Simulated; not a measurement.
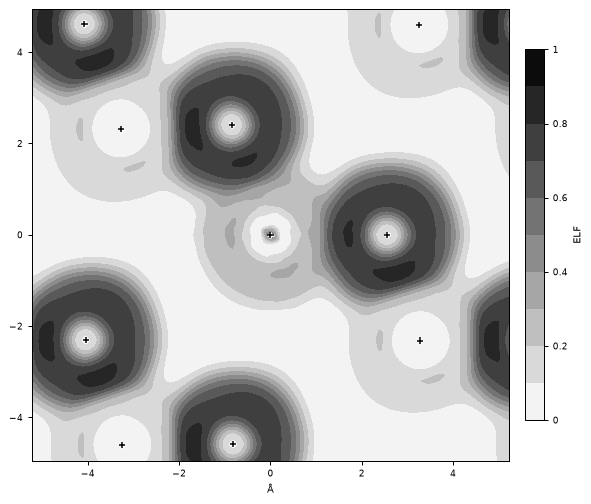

The ELF on a plane through atoms (crosses mark nuclei in the plane).

Level of theory: DFT PBEsol, scalar-relativistic, plane waves, PAW.

Candidates:
A. CdTe, a = 6.49 Å, b = 6.49 Å, c = 6.49 Å, α = 90.00°, β = 90.00°, γ = 90.00°. Space group F-43m; a cell that goes back to a database of computed crystals (as listed there, or changed since), not necessarily the ambient phase.
B. Zn₁₅GaSe₁₆ (cell with a defect), a = 9.76 Å, b = 9.76 Å, c = 9.76 Å, α = 109.47°, β = 109.47°, γ = 109.47°. Spin-polarised.
C. SrTiO₃, a = 3.89 Å, b = 3.89 Å, c = 3.89 Å, α = 90.00°, β = 90.00°, γ = 90.00°. Space group Pm-3m; a cell that goes back to a database of computed crystals (as listed there, or changed since), not necessarily the ambient phase; computed without spin polarisation.

Which system is this?

Answer. Candidate B: Zn₁₅GaSe₁₆ on the (001) plane of the calculation cell, which holds Ga, Zn and Se. Zn–Se (2.43 Å): the ELF is about 0.60 at the midpoint. Ga–Se (2.55 Å): the ELF is about 0.65 at the midpoint.

Wall time of the runs: PBEsol cell relaxation (2 runs, 2 to 5 atoms), 2.9 to 3.1 s each; PBEsol relaxation (32 atoms), 2 min. They ran on 8 threads of Arm Neoverse V1 or Arm Neoverse V2. The times give a sense of scale, and aren't a controlled comparison. The hosts were shared with other jobs. The program was a development build.
